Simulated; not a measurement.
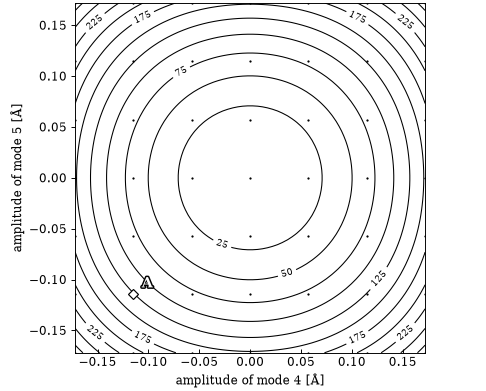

ZrC (Fm-3m, No. 225; 2 atoms in the cell). The energy is mapped over two normal modes frozen in (zone-centre modes of the 2-atom cell of this scan). First axis: amplitude of mode 4 (450 cm⁻¹), largest displacement. Second axis: amplitude of mode 5 (450 cm⁻¹), largest displacement. Nothing is relaxed (the cell and all other modes fixed). The scan uses a 7 × 7 grid; 10 points were computed and 39 follow by symmetry. Points are written as (first, second). All energies are given in meV per cell relative to the lowest grid point. 4 points of the grid have a gap on the k-mesh. Method: DFT LDA, scalar-relativistic, plane waves, PAW. Settings: cutoff 520 eV, k-mesh 16×16×16, gaussian smearing 0.15 eV, no spin polarisation.

Drawn: contour lines labelled in meV, dots at the grid points, the point A. Between grid points the surface is interpolated.

**Is A at rest? If not, where is it pushed?**

A, at (−0.115 Å, −0.115 Å), is not a stationary point. The computed force is 1100 meV for each Å towards larger values of the first coordinate and 1100 meV for each Å towards larger values of the second coordinate.

Cost: the run behind this (2 atoms in its input) took 5.8 min (wall time) on one thread of Arm Neoverse N1. The command was `dft run input.yaml --threads 1 --pin off --max-ram 2048MiB --backend cpu --events-out ev --progress --plain --runs-dir out`. The host was shared, and the program was a development build.
